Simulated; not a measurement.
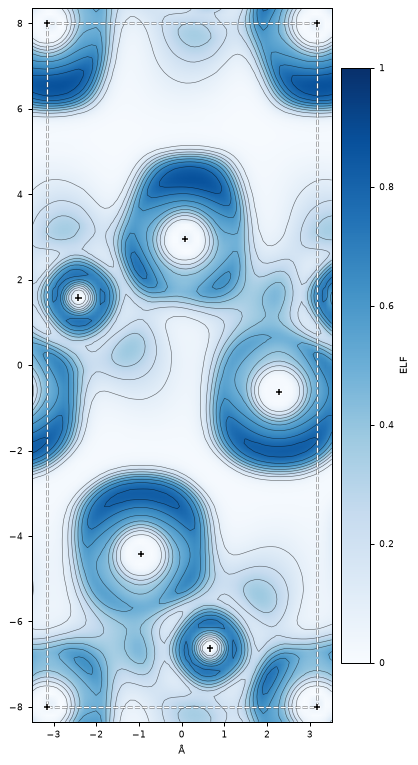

The ELF on a plane through atoms (crosses mark nuclei in the plane).

Theory: DFT PBE, scalar-relativistic, plane waves, PAW.

Candidates:
A. CdTe, a = 4.68 Å, b = 4.68 Å, c = 7.67 Å, α = 90.00°, β = 90.00°, γ = 120.00°. Space group P6₃mc; a generated structure, not necessarily the stable one.
B. Te₂W, a = 3.50 Å, b = 6.32 Å, c = 16.00 Å, α = 90.00°, β = 90.00°, γ = 90.00°. Space group Pmn2₁; a structure from a database of computed crystals, not necessarily the ambient phase.
C. Au, a = 4.16 Å, b = 4.16 Å, c = 4.16 Å, α = 90.00°, β = 90.00°, γ = 90.00°. Space group Fm-3m; a structure from a database of computed crystals, not necessarily the ambient phase; computed without spin polarisation.

> Which system is this?

Candidate B: Te₂W on the (100) plane of the conventional cell, which holds Te and W. Te–W (2.74 Å): the ELF is about 0.45 at the midpoint. Te–W (2.84 Å): the ELF peaks at about 0.75 between the atoms.

Timing: 3 timed runs behind this (PBE cell relaxation) needed 3.5 s to 37 min of wall time each, on 1 to 8 threads of Arm Neoverse V1 or Intel Xeon at 2.7 GHz. The hosts were shared, so the times are rough. The program was a development build.
